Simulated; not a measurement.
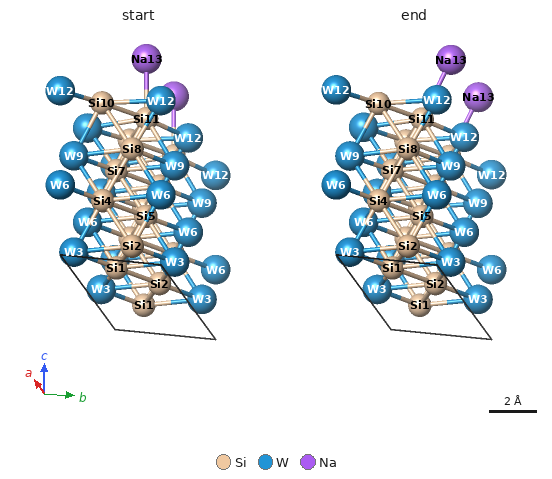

The structure of a slab of composition NaSi$_{8}$W$_{4}$ (cut from the I4/mmm phase) before (left) and after (right) a constrained relaxation, at one scale.

A ball-and-stick model of the 2 × 1 repeat of the cell, outlined in the plane, without the vacuum, seen from a free direction.

Case: Na put at a top Si site. The slab is the (1 1 0) face of Si2W with Na on it. 6 atoms are held fixed.

These are results of an electronic-structure code, DFT PBEsol, scalar-relativistic, plane waves, PAW, not measurements. (plane-wave cutoff 420 eV; k-point mesh 7 × 7 × 1; occupations gaussian; smearing width 0.1 eV; no spin polarisation; dipole correction; atoms relaxed in a fixed cell; force threshold 0.03 eV/Å; at most 70 steps)

**What changed between the two?**

Over 10 accepted moves (11 points after the start) the energy falls by 0.129 eV per cell of the calculation. Largest force component: 0.72 eV/Å at the start, 0.012 eV/Å at the end. 1 step only repeated the SCF at the same geometry. Na13 moves most: 1.29 Å at 82° to the normal (−c side). Largest moves by element: Na 1.29 Å, Si 0.04 Å, W 0.03 Å. The lattice vectors keep their values. Some distances before and after: Si10–Na13 3.754 → 2.924 Å, Si11–Na13 2.780 → 2.933 Å, Si10–Si11 2.523 → 2.563 Å, Si7–Si11 2.657 → 2.624 Å.

Limits of the set-up: the periodic images lie only 4.5 Å apart, so the values are limited by the cell's size.

Time and hardware: the PBEsol relaxation behind this (13 atoms in its input) took 8.5 min of wall time on one thread of Intel Xeon Platinum 8488C (Sapphire Rapids), with a peak memory of 0.81 GiB. The command was `dft run input.yaml --threads 1 --pin off --max-ram 2560MiB --backend cpu --events-out ev --progress --plain --runs-dir out`. The host was shared with other jobs. The program was a development build.
